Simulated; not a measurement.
**Run report: NiSb, density-of-states calculation (part 2 of 2)**

The same run, continued: NiSb (P6₃/mmc, 4 atoms in the cell); DFT PBE, spin-orbit coupling, plane waves, PAW; cutoff 420 eV, 10×10×8 k-mesh, Gaussian smearing of 0.05 eV. The structure derives from an entry of the Crystallography Open Database.

Geometry of the input (Å; fractional positions):
```
3.9711  0.0000  0.0000
-1.9855  3.4390  0.0000
0.0000  0.0000  5.1680
Ni 0.0000  0.0000  0.0000
Ni 0.0000  0.0000  0.5000
Sb 0.3333  0.6667  0.2500
Sb 0.6667  0.3333  0.7500
```

Output, continued
```
--- Per-component energies (eV) ---
  E_band       = -896.631433
  E_kinetic    = 986.106235
  E_local      = -11215.365894  (includes V_loc(G=0)·N_el)
  E_nonlocal   = 2008.198533
  E_hartree    = 4900.330894
  E_xc         = -447.698243
  E_vxc        = -412.889614  (∫ρ·V_xc dr)
  E_paw        = -12428.911862  (= ΣΔE_a)
  E_vpaw       = -2063.342754  (= ΣTr[D̂ρ^β])
  E_aug_tail   = 0.001027  (compensation charges beyond the density's cutoff)
  E_ewald      = -8457.546576
  E_smearing   = -0.001229  (= −TS)
  E_closure    = -0.000000  (closes the sum)
  Σ components = -24654.887115   (vs F -24654.887115, Δ=0.00e0)
--- Forces (eV/Å), atoms counted from 1 ---
  atom   1  Ni     0.00000000     0.00000000     0.00000000
  atom   2  Ni     0.00000000     0.00000000     0.00000000
  atom   3  Sb     0.00000000     0.00000000     0.00000000
  atom   4  Sb    -0.00000000    -0.00000000     0.00000000
  max |Σ_I F_I| component: 2.31e-18 eV/Å
--- Stress (GPa, compression-positive) ---
        0.008861       0.000000       0.000000
        0.000000       0.008861       0.000000
        0.000000       0.000000       0.047942
  P = ⅓ Tr σ = 0.0219 GPa (0.219 kbar)
--- Band table (eV; the first three rows and the last of 70) ---
  k-point 0: bands = ["-88.5131", "-88.5131", "-88.5062", "-88.5062", "-50.4207", "-50.4207", "-50.4022", "-50.4022", "-48.2435", "-48.2435", "-48.2359", "-48.2359", "-48.2260", "-48.2260", "-48.1728", "-48.1728", "-15.2317", "-15.2317", "-15.2072", "-15.2072", "-15.2026", "-15.2026", "-15.1922", "-15.1922", "-13.9966", "-13.9966", "-13.9873", "-13.9873", "-13.9741", "-13.9741", "-13.9542", "-13.9542", "-13.9538", "-13.9538", "-13.9514", "-13.9514", "1.9517", "1.9517", "6.3343", "6.3343", "8.6124", "8.6124", "10.8376", "10.8376", "10.9607", "10.9607", "11.6582", "11.6582", "12.2356", "12.2356", "12.2380", "12.2380", "12.6184", "12.6184", "12.7639", "12.7639", "13.4004", "13.4004", "13.4868", "13.4868", "14.6998", "14.6998", "14.9505", "14.9505", "15.4709", "15.4709", "16.9727", "16.9727", "17.2377", "17.2377", "17.8023", "17.8023", "18.5906", "18.5906", "19.7438", "19.7438", "21.0017", "21.0017", "21.1983", "21.1983"]
  k-point 1: bands = ["-88.5128", "-88.5128", "-88.5065", "-88.5065", "-50.4200", "-50.4200", "-50.4029", "-50.4029", "-48.2432", "-48.2432", "-48.2362", "-48.2362", "-48.2240", "-48.2240", "-48.1749", "-48.1749", "-15.2307", "-15.2307", "-15.2081", "-15.2081", "-15.2022", "-15.2022", "-15.1926", "-15.1926", "-13.9949", "-13.9949", "-13.9874", "-13.9874", "-13.9757", "-13.9757", "-13.9535", "-13.9535", "-13.9531", "-13.9531", "-13.9527", "-13.9527", "2.0386", "2.0386", "5.8237", "5.8237", "9.2101", "9.2101", "10.8921", "10.8921", "11.0104", "11.0104", "11.7107", "11.7107", "12.2634", "12.2634", "12.2714", "12.2714", "12.5491", "12.5491", "12.6562", "12.6562", "13.2963", "13.2963", "13.3812", "13.3812", "14.6160", "14.6160", "15.1419", "15.1419", "15.6436", "15.6436", "16.9601", "16.9601", "17.2352", "17.2352", "17.9597", "17.9597", "18.1086", "18.1086", "19.9102", "19.9102", "20.8280", "20.8280", "20.9937", "20.9937"]
  k-point 2: bands = ["-88.5121", "-88.5121", "-88.5072", "-88.5072", "-50.4179", "-50.4179", "-50.4048", "-50.4048", "-48.2424", "-48.2424", "-48.2370", "-48.2370", "-48.2183", "-48.2183", "-48.1807", "-48.1807", "-15.2280", "-15.2280", "-15.2107", "-15.2107", "-15.2011", "-15.2011", "-15.1938", "-15.1938", "-13.9900", "-13.9900", "-13.9876", "-13.9876", "-13.9792", "-13.9792", "-13.9580", "-13.9580", "-13.9517", "-13.9517", "-13.9506", "-13.9506", "2.2982", "2.2982", "4.9284", "4.9284", "10.3231", "10.3231", "11.0573", "11.0573", "11.1559", "11.1559", "11.8504", "11.8504", "12.2709", "12.2709", "12.3625", "12.3625", "12.3682", "12.3682", "12.4239", "12.4239", "13.1047", "13.1047", "13.1606", "13.1606", "14.4384", "14.4384", "15.5514", "15.5514", "16.0493", "16.0493", "16.9094", "16.9094", "17.1216", "17.1216", "17.2132", "17.2132", "18.4021", "18.4021", "20.1165", "20.1165", "20.5084", "20.5084", "20.6126", "20.6126"]
  k-point 69: bands = ["-88.5096", "-88.5096", "-88.5096", "-88.5096", "-50.4115", "-50.4115", "-50.4114", "-50.4114", "-48.2400", "-48.2400", "-48.2399", "-48.2399", "-48.1997", "-48.1997", "-48.1997", "-48.1997", "-15.2206", "-15.2206", "-15.2183", "-15.2183", "-15.1925", "-15.1925", "-15.1907", "-15.1907", "-13.9916", "-13.9916", "-13.9784", "-13.9784", "-13.9744", "-13.9744", "-13.9612", "-13.9612", "-13.9459", "-13.9459", "-13.9455", "-13.9455", "5.1979", "5.1979", "5.2050", "5.2050", "9.1169", "9.1169", "9.1668", "9.1668", "9.9028", "9.9028", "10.0209", "10.0209", "12.0095", "12.0095", "12.0755", "12.0755", "12.6809", "12.6809", "12.7077", "12.7077", "12.7812", "12.7812", "12.8732", "12.8732", "13.3036", "13.3036", "13.3086", "13.3086", "13.5619", "13.5619", "13.5946", "13.5946", "18.5705", "18.5705", "18.7784", "18.7784", "21.6051", "21.6051", "21.6998", "21.6998", "22.3208", "22.3208", "22.4717", "22.4717"]
--- Löwdin populations: 4 sites ---
  site symbol       q [e]
     0     Ni     17.6414
     1     Ni     17.6414
     2     Sb     15.1248
     3     Sb     15.1248
  spilling = 0.007083 (of n_electrons = 66.000000)
```

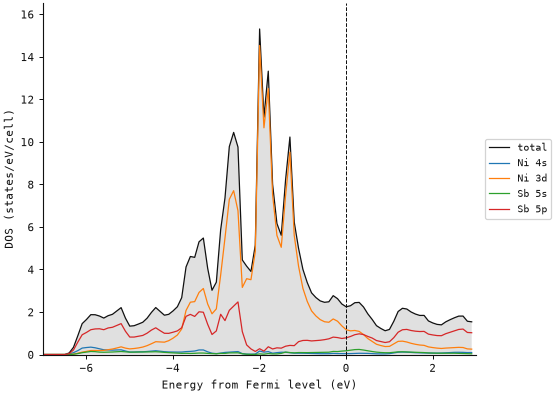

*Density of states (projected on Löwdin-orthogonalised atomic shells), with energies from the Fermi level.*

There are states at the Fermi level: a metal at this level of theory.

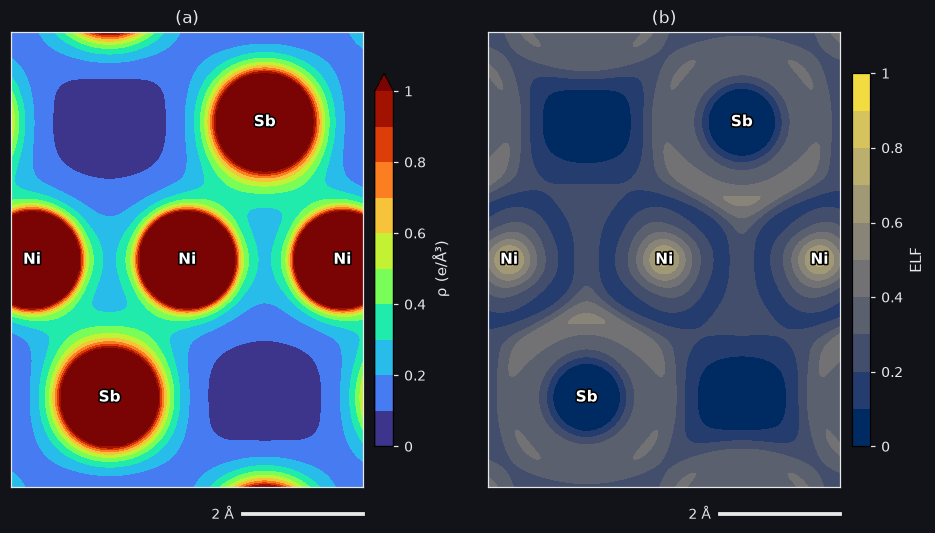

*(a) valence charge density (pseudo); (b) electron localisation function on the (110) plane of the conventional cell.*

Ni–Ni (2.58 Å): the density is about 0.28 e/Å³ at the midpoint; the ELF is about 0.25 at the midpoint; no localised pair between them. Ni–Sb (2.63 Å): ρ is about 0.36 e/Å³ halfway; the ELF is about 0.45 at the midpoint (nearly free electrons, as in a simple metal). Away from the nuclei the density in this plane falls to 0.04 e/Å³ at its lowest. The strong features right at Ni lie inside the PAW spheres (semicore, d or f shells) and say nothing about bonding. The fields are those of the smooth PAW valence density.

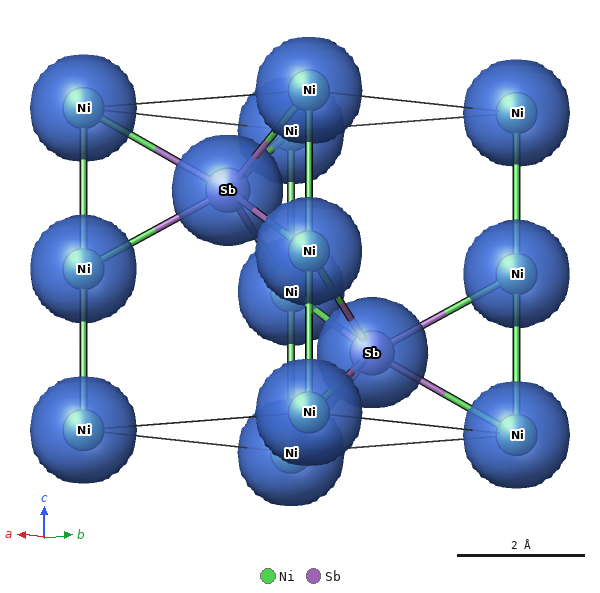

*Isosurface of the valence charge density (pseudo) at 0.8 e/Å³ (blue), seen at an oblique angle. Sticks mark near contacts. The outline is the cell set on symmetry axes.*

At this value the density breaks into separate islands; it holds about 75 % of the electrons treated as valence (semicore included). It is pinched off along the Ni–Ni (2.58 Å) and Ni–Sb (2.63 Å) contacts. On the grid the lowest density along these lines, outside the cores, is 0.28 e/Å³ (Ni–Ni, 2.58 Å) and 0.36 e/Å³ (Ni–Sb, 2.63 Å).

Results in brief

- outcome: converged
- space group (tolerance 0.01 Å): P6₃/mmc (194)
- electrons treated: 66
- free energy: −24654.8871 eV
- Fermi energy: 14.690 eV
- gap on the k-point mesh: none (metallic)
- net moment of the cell: 0.00 μB
- integrated absolute moment: 0.00 μB
- pressure: 0.02 GPa
- largest force (length of the vector): under 0.001 eV/Å
- wall time: 78 s (CPU time 5.2 min)
- peak memory: 1.2 GiB

Warnings of the run: starting moments were lost or changed; the SCF threshold is looser than advised for the printed stress.

Hardware used: 4 threads of Arm Neoverse V2. The host was shared with other jobs. The program was a development build.
